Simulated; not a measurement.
# Band-structure calculation, with input and output: CsSn$_{2}$Br$_{5}$ (part 1 of 2)

System: CsSn$_{2}$Br$_{5}$ (I4/mcm, 16 atoms in the cell).
Method: DFT PBE, spin-orbit coupling, plane waves, PAW.

The structure derives from an entry of the Crystallography Open Database. Figures and captions count atoms from 1; the log counts them from 0 in places.

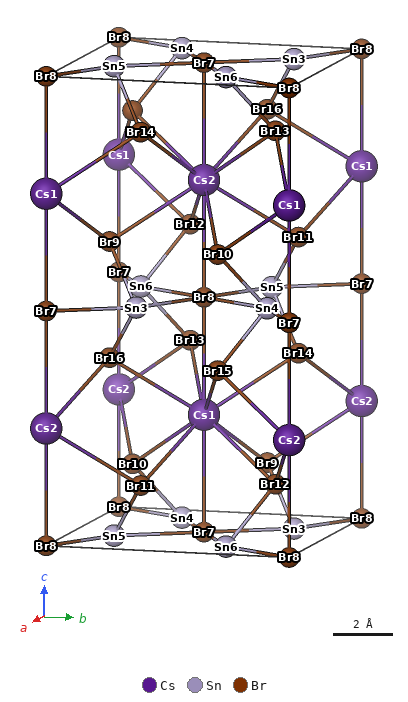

*The input geometry (ball-and-stick view of the cell 2 times as large as that of the calculation, set on its symmetry axes, seen slightly off an axis; atoms are numbered from 1 in the order of the input).*

## Input
```yaml
crystal:
  lattice:
    - [-4.3059155742, 4.3059155742, 8.0789652013]
    - [4.3059155742, -4.3059155742, 8.0789652013]
    - [4.3059155742, 4.3059155742, -8.0789652013]
  atoms:
    - { symbol: Cs, position: [0.75, 0.75, 0.0] }
    - { symbol: Cs, position: [0.25, 0.25, 0.0] }
    - { symbol: Sn, position: [0.8151964092, 0.3151964092, 0.1303928184] }
    - { symbol: Sn, position: [0.3151964092, 0.1848035908, 0.5] }
    - { symbol: Sn, position: [0.1848035908, 0.6848035908, 0.8696071816] }
    - { symbol: Sn, position: [0.6848035908, 0.8151964092, 0.5] }
    - { symbol: Br, position: [0.5, 0.5, 0.0] }
    - { symbol: Br, position: [0.0, 0.0, 0.0] }
    - { symbol: Br, position: [0.7822585825, 0.2822585825, 0.8172085517] }
    - { symbol: Br, position: [0.2822585825, 0.4650500308, 0.5] }
    - { symbol: Br, position: [0.4650500308, 0.9650500308, 0.1827914483] }
    - { symbol: Br, position: [0.9650500308, 0.7822585825, 0.5] }
    - { symbol: Br, position: [0.7177414175, 0.5349499692, 0.5] }
    - { symbol: Br, position: [0.2177414175, 0.7177414175, 0.1827914483] }
    - { symbol: Br, position: [0.0349499692, 0.2177414175, 0.5] }
    - { symbol: Br, position: [0.5349499692, 0.0349499692, 0.8172085517] }
basis:
  ecutwfc: 420
kpoints:
  mp_grid: { grid: [6, 6, 6] }
  band_path:
    path:
      - [[0.0, 0.0, 0.0], [0.0, 0.0, 0.5], [0.25, 0.25, 0.25], [0.0, 0.5, 0.0], [0.0, 0.0, 0.0], [0.5, 0.5, -0.5], [0.32101655, 0.67898345, -0.32101655]]
      - [[-0.32101655, 0.32101655, 0.32101655], [0.0, 0.0, 0.0]]
      - [[0.0, 0.0, 0.5], [-0.14203309, 0.14203309, 0.5]]
      - [[0.5, 0.5, -0.14203309], [0.5, 0.5, -0.5]]
    npoints: 10
hamiltonian:
  xc: pbe
scf:
  occupations: { method: gaussian, width: 0.02 }
output:
  forces: true
  stress: true
  eigenvalues: true
  populations: true
  dos: { projected: true, de: 0.02 }
  bader: false
  write_density: true
  write_potential: true
  elf: true
  volumetric_format: npy
magnetization:
  noncollinear: true
  spin_orbit: true
```

Machine: 8 threads of Intel Xeon @ 2.50GHz (Skylake/Cascade Lake), 64 GiB of memory available, shared host.

Launch command:
```bash
dft run input.yaml --threads 8 --pin off --max-ram 22528MiB --backend cpu --events-out ev --progress --plain --runs-dir out
```

## The program's output
```
Engine: dft, x86_64-unknown-linux-gnu
Pseudopotentials: kind: paw_fr
Pseudopotential: Cs, paw_fr, valence charge 9, recommended cutoff 420 eV (normal), Cs.paw#standard-fr
Pseudopotential: Sn, paw_fr, valence charge 14, recommended cutoff 420 eV (normal), Sn.paw#standard-fr
Pseudopotential: Br, paw_fr, valence charge 7, recommended cutoff 420 eV (normal), Br.paw#standard-fr
Functional definition: PBE
  parameter kappa = 0.804
  parameter beta = 0.06672455060314922
  exchange = pbe_x(kappa = kappa, mu = beta*pi^2/3)
  correlation = pbe_c(beta = beta)
non-collinear run that drives no moment, with spin-orbit: no starting moment large enough to seed its density (crystal.atoms[].spin), no starting occupations that ask for one, no magnetisation constraint and no magnetic field, so the semilocal B_xc is pinned to zero
Crystal: 16 atoms, lattice volume = 599.165 Å³
Basis set: ecut = 420 eV, 11695 PW (Γ), exchange–correlation on 144×144×144 points (8 copies of the dense FFT grid, shifted against one another)
Bands: 176, of which v1, the nominal top of the filled ones, is band 144 counted from 1 (143 counted from 0)
Symmetry: 16 space group operations + 16 with time reversal
Magnetic group: BNS 140.542 (UNI 1202), of the structure as read, at distance tolerance 8.4e-5 Å
k-points: 30 of 216
Projection manifold: j_resolved (fully-relativistic pseudo-atomic orbitals)
Non-local potential: Cs, projectors of the file, l = 0: 3, l = 1: 4, l = 2: 4, l = 3: 4
Non-local potential: Sn, projectors of the file, l = 0: 2, l = 1: 4, l = 2: 4, l = 3: 4
Non-local potential: Br, projectors of the file, l = 0: 2, l = 1: 4, l = 2: 4
PAW form: soft (Blöchl's): semilocal exchange-correlation on the pseudo side does not see the compensation charge
PAW one-centre angular grid: Cs, 194 points (default); XC on 64 Gauss nodes
PAW one-centre angular grid: Sn, 590 points (default); XC on 64 Gauss nodes
PAW one-centre angular grid: Br, 110 points (default); XC on 64 Gauss nodes
Initial density: superposition of atomic densities (chi_scale 0.1, normalization cell, long waves kept (reshape's long-wave potential 0.03 eV rms))
Initial wavefunctions: pseudopotential atomic-orbital guess
Functional: x = pbe(κ = 0.804, μ = 0.2195149727645171), c = pbe(β = 0.06672455060314922)
SCF iter   1: F=—  HF=-63310.864292 eV  |F-HF|=—  |Δ(HF+E_count)|=         —  Δρ=2.22e-2  dr2=6.57e0  dr2_m=0.00e0 (ungated)  ethr=3.10e-3  |M|=0.00e0 ∫|m|=0.00e0 μB  |m|>n=0.0e0 m-floor=0.0e0 τ_xc=0.0e0  β_m=0.30  ⟨swp⟩=7.7  Hψ=13655  notcnv=0  defer=350
preconditioner: auto → Resta (q_TF=auto, 2.151 Å⁻¹)  ε∞=3.6  [insulator: Δε(μ)=2.330 eV  Ē_g=9.363 eV  σ=0.020 eV  W_gap=1.00  n_scr=104 (ndim 8)  ℏωp=15.2 eV  f_vac=0.049  D(μ)=0.00/eV (n_scr^D=0)  ε∞_Penn≈3.6]
spin=Noncollinear: Resta preconditioning applied to the charge; magnetization (m_x, m_y, m_z) channels mix plain (no charge-response kernel on spin).
SCF iter   2: F=—  HF=-63309.424721 eV  |F-HF|=—  |Δ(HF+E_count)|=    1.44e0  Δρ=1.49e-2  dr2=3.39e0  dr2_m=0.00e0 (ungated)  ethr=3.10e-3  |M|=0.00e0 ∫|m|=0.00e0 μB  |m|>n=0.0e0 m-floor=0.0e0 τ_xc=0.0e0  β_m=0.63  ⟨swp⟩=2.0  Hψ=3138  notcnv=0  defer=804
SCF iter   3: F=—  HF=-63308.011810 eV  |F-HF|=—  |Δ(HF+E_count)|=    1.41e0  Δρ=3.36e-3  dr2=1.61e-1  dr2_m=0.00e0 (ungated)  ethr=2.35e-3  |M|=0.00e0 ∫|m|=0.00e0 μB  |m|>n=0.0e0 m-floor=0.0e0 τ_xc=0.0e0  β_m=0.79  ⟨swp⟩=2.1  Hψ=4239  notcnv=0  defer=804
SCF iter   4: F=—  HF=-63307.965665 eV  |F-HF|=—  |Δ(HF+E_count)|=   4.61e-2  Δρ=9.81e-4  dr2=1.55e-2  dr2_m=0.00e0 (ungated)  ethr=1.12e-4  |M|=0.00e0 ∫|m|=0.00e0 μB  |m|>n=0.0e0 m-floor=0.0e0 τ_xc=0.0e0  β_m=0.90  ⟨swp⟩=2.3  Hψ=4227  notcnv=0  defer=808
SCF iter   5: F=—  HF=-63307.966270 eV  |F-HF|=—  |Δ(HF+E_count)|=   6.05e-4  Δρ=2.75e-4  dr2=1.15e-3  dr2_m=0.00e0 (ungated)  ethr=1.08e-5  |M|=0.00e0 ∫|m|=0.00e0 μB  |m|>n=0.0e0 m-floor=0.0e0 τ_xc=0.0e0  β_m=0.94  ⟨swp⟩=2.1  Hψ=4004  notcnv=0  defer=802
SCF iter   6: F=—  HF=-63307.966908 eV  |F-HF|=—  |Δ(HF+E_count)|=   6.37e-4  Δρ=9.66e-5  dr2=9.95e-5  dr2_m=0.00e0 (ungated)  ethr=8.02e-7  |M|=0.00e0 ∫|m|=0.00e0 μB  |m|>n=0.0e0 m-floor=0.0e0 τ_xc=0.0e0  β_m=0.97  ⟨swp⟩=2.0  Hψ=3442  notcnv=0  defer=802
SCF iter   7: F=—  HF=-63307.966897 eV  |F-HF|=—  |Δ(HF+E_count)|=   1.07e-5  Δρ=2.60e-5  dr2=8.19e-6  dr2_m=0.00e0 (ungated)  ethr=6.91e-8  |M|=0.00e0 ∫|m|=0.00e0 μB  |m|>n=0.0e0 m-floor=0.0e0 τ_xc=0.0e0  β_m=0.99  ⟨swp⟩=2.0  Hψ=3821  notcnv=0  defer=802
SCF iter   8: F=—  HF=-63307.966908 eV  |F-HF|=—  |Δ(HF+E_count)|=   1.13e-5  Δρ=7.90e-6  dr2=6.19e-7  dr2_m=0.00e0 (ungated)  ethr=5.69e-9  |M|=0.00e0 ∫|m|=0.00e0 μB  |m|>n=0.0e0 m-floor=0.0e0 τ_xc=0.0e0  β_m=0.99  ⟨swp⟩=2.0  Hψ=3739  notcnv=0  defer=802
SCF iter   9: F=-63307.966909 eV  HF=-63307.966909 eV  |F-HF|=2.51e-8  |Δ(HF+E_count)|=   6.92e-7  Δρ=1.98e-6  dr2=3.24e-8  dr2_m=0.00e0 (ungated)  ethr=6.94e-11  |M|=0.00e0 ∫|m|=0.00e0 μB  |m|>n=0.0e0 m-floor=0.0e0 τ_xc=0.0e0  ⟨swp⟩=22.9  Hψ=26272  notcnv=0
SCF 1 converged in 9 iterations: F = -63307.966909 eV  dr2 = 3.24e-8
  greatest PAW one-centre occupation: 0.992 electrons in one spin orbital (limit 2), on the Sn atom at site 4 (counted from 0), in its partial waves of l = 2
NSCF: frozen V_eff on 94 k-points
SCF converged after 9 iterations
Magnetization: |M| = 0.0000 μB,  M = (+0.0000, +0.0000, +0.0000) μB
Absolute magnetization: 0.0000 μB (∫|m|)
  site 0: m = (+0.0000, +0.0000, +0.0000) μB, |m| = 0.0000 μB  (R = 1.58 Å)
  site 1: m = (+0.0000, +0.0000, +0.0000) μB, |m| = 0.0000 μB  (R = 1.58 Å)
  site 2: m = (+0.0000, +0.0000, +0.0000) μB, |m| = 0.0000 μB  (R = 1.14 Å)
  site 3: m = (+0.0000, +0.0000, +0.0000) μB, |m| = 0.0000 μB  (R = 1.14 Å)
  site 4: m = (+0.0000, +0.0000, +0.0000) μB, |m| = 0.0000 μB  (R = 1.14 Å)
  site 5: m = (+0.0000, +0.0000, +0.0000) μB, |m| = 0.0000 μB  (R = 1.14 Å)
  site 6: m = (+0.0000, +0.0000, +0.0000) μB, |m| = 0.0000 μB  (R = 1.30 Å)
  site 7: m = (+0.0000, +0.0000, +0.0000) μB, |m| = 0.0000 μB  (R = 1.30 Å)
  site 8: m = (+0.0000, +0.0000, +0.0000) μB, |m| = 0.0000 μB  (R = 1.14 Å)
  site 9: m = (+0.0000, +0.0000, +0.0000) μB, |m| = 0.0000 μB  (R = 1.14 Å)
  site 10: m = (+0.0000, +0.0000, +0.0000) μB, |m| = 0.0000 μB  (R = 1.14 Å)
  site 11: m = (+0.0000, +0.0000, +0.0000) μB, |m| = 0.0000 μB  (R = 1.14 Å)
  site 12: m = (+0.0000, +0.0000, +0.0000) μB, |m| = 0.0000 μB  (R = 1.14 Å)
  site 13: m = (+0.0000, +0.0000, +0.0000) μB, |m| = 0.0000 μB  (R = 1.14 Å)
  site 14: m = (+0.0000, +0.0000, +0.0000) μB, |m| = 0.0000 μB  (R = 1.14 Å)
  site 15: m = (+0.0000, +0.0000, +0.0000) μB, |m| = 0.0000 μB  (R = 1.14 Å)
Free energy (F): -63307.966909 eV
Harris-Foulkes:  -63307.966909 eV  (|F-HF|=2.51e-8)
Internal energy: -63307.966909 eV  (E = F + TS)
E sigma→0 (E₀):  -63307.966909 eV
Fermi energy:    3.985256 eV
--- Per-component energies (eV) ---
  E_band       = -982.485489
  E_kinetic    = 2351.450089
  E_local      = -9418.589381  (includes V_loc(G=0)·N_el)
  E_nonlocal   = 631.180745
  E_hartree    = 4336.871900
  E_xc         = -4524.526545
  E_vxc        = -1670.222623  (∫ρ·V_xc dr)
  E_paw        = -49148.108031  (= ΣΔE_a)
  E_vpaw       = -1550.045165  (= ΣTr[D̂ρ^β])
  E_aug_tail   = -0.000006  (compensation charges beyond the density's cutoff)
  E_ewald      = -7536.245682
  E_smearing   = -0.000000  (= −TS)
  E_closure    = 0.000000  (closes the sum)
  Σ components = -63307.966909   (vs F -63307.966909, Δ=0.00e0)
--- Forces (eV/Å), atoms counted from 1 ---
  atom   1  Cs    -0.00000000     0.00000000     0.00000000
  atom   2  Cs    -0.00000000     0.00000000     0.00000000
  atom   3  Sn    -0.01032243    -0.01032243     0.00000000
  atom   4  Sn     0.01032243    -0.01032243    -0.00000000
  atom   5  Sn     0.01032243     0.01032243     0.00000000
  atom   6  Sn    -0.01032243     0.01032243     0.00000000
  atom   7  Br     0.00000000     0.00000000     0.00000000
  atom   8  Br     0.00000000    -0.00000000     0.00000000
  atom   9  Br     0.00377376     0.00377376     0.00361173
  atom  10  Br    -0.00377376     0.00377376     0.00361173
  atom  11  Br    -0.00377376    -0.00377376     0.00361173
  atom  12  Br     0.00377376    -0.00377376     0.00361173
  atom  13  Br     0.00377376    -0.00377376    -0.00361173
  atom  14  Br    -0.00377376    -0.00377376    -0.00361173
  atom  15  Br    -0.00377376     0.00377376    -0.00361173
  atom  16  Br     0.00377376     0.00377376    -0.00361173
  max |Σ_I F_I| component: 2.60e-18 eV/Å
--- Stress (GPa, compression-positive) ---
        0.015644       0.000000      -0.000000
        0.000000       0.015644      -0.000000
       -0.000000      -0.000000       0.011470
  P = ⅓ Tr σ = 0.0143 GPa (0.143 kbar)
--- Band table (eV; the first three rows and the last of 30) ---
  k-point 0: bands = ["-18.3537", "-18.3537", "-18.3535", "-18.3535", "-18.3533", "-18.3533", "-18.3525", "-18.3525", "-18.3113", "-18.3113", "-18.3103", "-18.3103", "-18.3103", "-18.3103", "-18.3101", "-18.3101", "-17.3229", "-17.3229", "-17.3210", "-17.3210", "-17.3192", "-17.3192", "-17.3187", "-17.3187", "-17.2948", "-17.2948", "-17.2942", "-17.2942", "-17.2932", "-17.2932", "-17.2930", "-17.2930", "-17.2653", "-17.2653", "-17.2648", "-17.2648", "-17.2637", "-17.2637", "-17.2610", "-17.2610",
      "-17.1081", "-17.1081", "-17.1059", "-17.1059", "-11.1206", "-11.1206", "-10.8900", "-10.8900", "-10.5985", "-10.5985", "-10.5851", "-10.5851", "-10.5850", "-10.5850", "-10.5418", "-10.5418", "-10.4980", "-10.4980", "-10.4371", "-10.4371", "-10.4290", "-10.4290", "-10.4288", "-10.4288", "-5.0905", "-5.0905", "-5.0874", "-5.0874", "-3.5370", "-3.5370", "-3.5026", "-3.5026", "-3.5001", "-3.5001", "-3.4858", "-3.4858", "-3.1820", "-3.1820", "-3.1430", "-3.1430",
      "-2.9698", "-2.9698", "-2.7611", "-2.7611", "-0.5564", "-0.5564", "-0.4493", "-0.4493", "-0.0025", "-0.0025", "0.0694", "0.0694", "0.3464", "0.3464", "0.5144", "0.5144", "0.6014", "0.6014", "0.6222", "0.6222", "0.8352", "0.8352", "1.0431", "1.0431", "1.2222", "1.2222", "1.3916", "1.3916", "1.3919", "1.3919", "1.4240", "1.4240", "1.4629", "1.4629", "1.5121", "1.5121", "1.5704", "1.5704", "1.6580", "1.6580",
      "1.6662", "1.6662", "1.6747", "1.6747", "1.7837", "1.7837", "1.8642", "1.8642", "2.0233", "2.0233", "2.0484", "2.0484", "2.0503", "2.0503", "2.1131", "2.1131", "2.2581", "2.2581", "2.3006", "2.3006", "2.5511", "2.5511", "2.6338", "2.6338", "5.1863", "5.1863", "5.6538", "5.6538", "6.2497", "6.2497", "6.4603", "6.4603", "6.5497", "6.5497", "6.9888", "6.9888", "7.0827", "7.0827", "7.0836", "7.0836",
      "7.1577", "7.1577", "7.4378", "7.4378", "7.7228", "7.7228", "7.8636", "7.8636", "8.3703", "8.3703", "8.8613", "8.8613", "9.1291", "9.1291", "9.5833", "9.5833"]
```

Timing: the PBE single point with spin-orbit coupling behind this (16 atoms in its input) took 7.6 min of wall time on 8 threads of Intel Xeon Platinum 8259CL (Skylake/Cascade Lake). The machine was shared, so the time is rough. The program was a development build.
